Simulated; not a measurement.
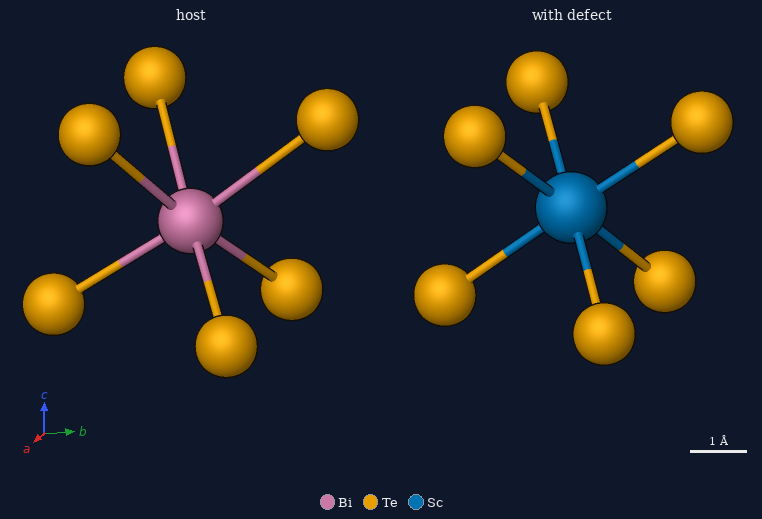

Left: perfect Bi₂Te₃. Right: the same region with one point defect, after relaxing the atoms in a supercell of 35 sites. A ball-and-stick model of the atoms within 3.8 Å of one point, seen slightly off an axis.

All numbers below come from DFT PBE, scalar-relativistic, plane waves, PAW. Set-up: plane-wave cutoff 420 eV; k-point mesh 2 × 2 × 2; occupations gaussian; smearing width 0.01 eV; no spin polarisation. The cell is small and the k-mesh coarse, so the numbers are rough. The axes drawn are those of the host's conventional cell.

### What kind of defect was made?

A bismuth atom is replaced by scandium.

The charge state of the cell is 0.

### What does the relaxation do around it?

In the host the Bi atom has 6 Te at 3.09 to 3.29 Å; the Sc atom ends with 6 Te at 2.97 to 3.01 Å. Of the host's atoms, a tellurium atom moves furthest from its site, by 0.27 Å. The Sc atom itself moves about 0.25 Å from where it was put, the exact value depending on how a shift of the host is counted. Relaxing the atoms from the host's sites lowers the energy by 0.45 eV. At a tolerance of 0.02 Å the relaxed supercell has space group R3.

Limits of the set-up: without a dispersion correction the spacing of layers or molecules that only dispersion holds together is unreliable.

Wall times with 35 atoms in the input, where recorded: PBE single point, 20 s; PBE relaxation, 2.5 min. They ran on 4 threads of Intel Xeon 6975P-C (Granite Rapids). Launch command: `dft run input.yaml --threads 4 --pin off --max-ram 10240MiB --backend cpu --events-out ev --progress --plain --runs-dir out`. This isn't a like-for-like benchmark. The machines were shared with other jobs. The program was a development build.
